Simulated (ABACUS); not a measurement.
# Energy of SiC along an even scaling of the cell

System: SiC (4 atoms in the cell).
Method: Kohn-Sham DFT of a periodic cell, PBEsol, PseudoDojo NC SR 0.4.1 PBEsol standard, no spin polarisation (ABACUS 3.10.1).

The 7 runs differ only in the geometry, by an even scaling of the cell at fixed fractional positions. The structure derives from an entry of the Crystallography Open Database.

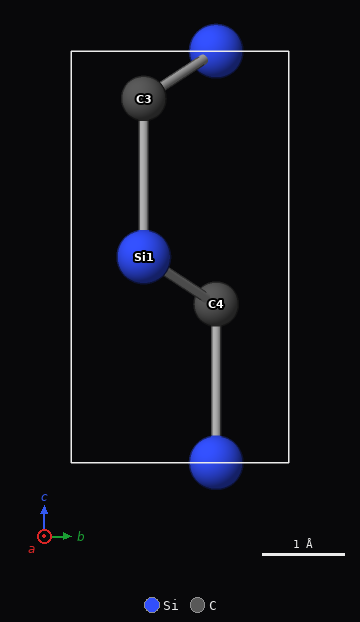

Figure 1. The structure of run 4 (ball-and-stick view of the cell of the calculation, along the a axis; atoms are numbered from 1 in the order of the input). An atom can appear more than once, as a periodic image.

**The input of run 4**
```
INPUT_PARAMETERS
suffix              SiC
calculation         scf
basis_type          pw
pseudo_dir          ./
symmetry            1
dft_functional      pbesol
ecutwfc             82
pseudo_rcut         7
nspin               1
nbands              12
ks_solver           dav
smearing_method     fd
smearing_sigma      0.00367493
scf_thr             1e-08
scf_nmax            100
mixing_type         broyden
mixing_beta         0.7
cal_force           1
cal_stress          1
kpar                4
```

**File STRU of run 4**
```
ATOMIC_SPECIES
Si 28.0850 Si.upf
C 12.0110 C.upf

LATTICE_CONSTANT
1.8897261246

LATTICE_VECTORS
3.0760000000 0.0000000000 0.0000000000
-1.5380000000 2.6638941420 0.0000000000
0.0000000000 0.0000000000 5.0480000000

ATOMIC_POSITIONS
Direct

Si
0.0
2
0.6666666667 0.3333333333 0.5000000000 1 1 1
0.3333333333 0.6666666667 0.0000000000 1 1 1

C
0.0
2
0.6666666667 0.3333333333 0.8850000000 1 1 1
0.3333333333 0.6666666667 0.3850000000 1 1 1
```

**File KPT of run 4**
```
K_POINTS
0
Gamma
10 10 5 0 0 0
```

Command:
```bash
OMP_NUM_THREADS=1 mpirun -np 4 abacus > log
```

Run 2 differs from it as follows:
```diff
-3.0760000000 0.0000000000 0.0000000000
--1.5380000000 2.6638941420 0.0000000000
-0.0000000000 0.0000000000 5.0480000000
+3.0344273363 0.0000000000 0.0000000000
+-1.5172136681 2.6278911591 0.0000000000
+0.0000000000 0.0000000000 4.9797754205
```

**Results, with one run withheld**

```tsv
run	volume per atom (Å³)	free energy per atom, from the lowest run given (meV)	pressure (GPa)	gap on the mesh (eV)
1	9.721	30.05	15.81	2.23
2	9.927	?	?	?
3	10.134	3.46	4.99	2.30
4	10.341	0.00	0.31	2.33
5	10.548	2.28	−3.92	2.36
6	10.755	9.79	−7.77	2.39
7	10.961	22.02	−11.25	2.37
```

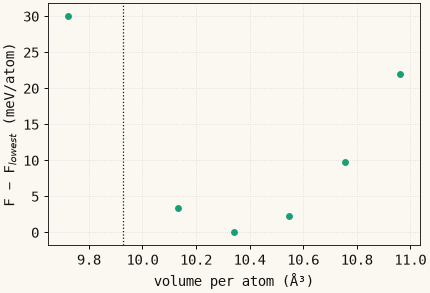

Figure 2. Free energy per atom of the runs given; the dotted line marks run 2.

Estimate the energy of run 2 from the others.

A cubic polynomial in V^(−2/3) (the Birch–Murnaghan form), fitted to the 6 runs given, misses them by at most 0.01 meV per atom. With x = V^(−2/3) − 0.20993 Å⁻², it reads F = 0.059019 − 366.97 x + 3.6384e+05 x² − 1.4197e+05 x³ (meV per atom). At run 2 it gives 13.31 meV per atom, and the run itself gives 13.26. The slope of the fit gives a pressure −dF/dV of 10.24 GPa there, and the run prints 10.13 GPa. The two needn't agree exactly: the fit is approximate, and the printed stress carries an error of its own. The fit has its minimum at 10.359 Å³ per atom, where V d²F/dV² gives 221 GPa. Cell shape and fractional positions are held, so this is the stiffness under even scaling; the relaxed bulk modulus wasn't computed. The gap on the mesh lies between 2.23 eV (run 1) and 2.39 eV (run 6); run 2 has 2.26 eV. These are gaps of this functional on this mesh, which can miss the band edges; they aren't the measured gap.

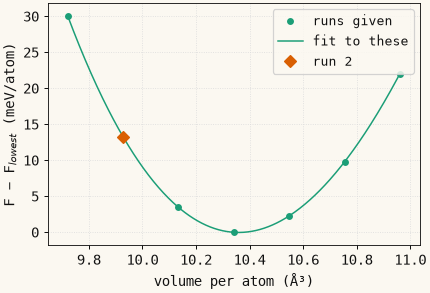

Figure 3. The fit and the withheld run.

**Some lines of the output (run 2)**
```
[...]
                          Volume (Bohr^3) = 267.973
                             Volume (A^3) = 39.7094
 E_Fermi        0.7665577686         10.4295534990
 E_Fermi        0.8569747806         11.6597400584
 E_Fermi        0.8427630954         11.4663801622
 E_Fermi        0.8452016348         11.4995581916
 E_Fermi        0.8459048367         11.5091257445
 E_Fermi        0.8460231543         11.5107355383
 E_KS(sigma->0) -41.0172993063       -558.0689871367
 E_Fermi        0.8459807447         11.5101585266
 final etot is -558.06898714 eV
 EFERMI = 11.510158527 eV
 TOTAL-PRESSURE: 101.345708 KBAR
 !FINAL_ETOT_IS -558.0689871367426349 eV
```

Time and hardware: 7 timed runs behind this (PBEsol equation of state; inputs of 4 atoms) took 7.1 to 8.3 s of wall time each (median 7.8 s), on 4 MPI ranks of Intel Xeon 6975P-C (Granite Rapids). The hosts were shared with other jobs, which can slow a run.
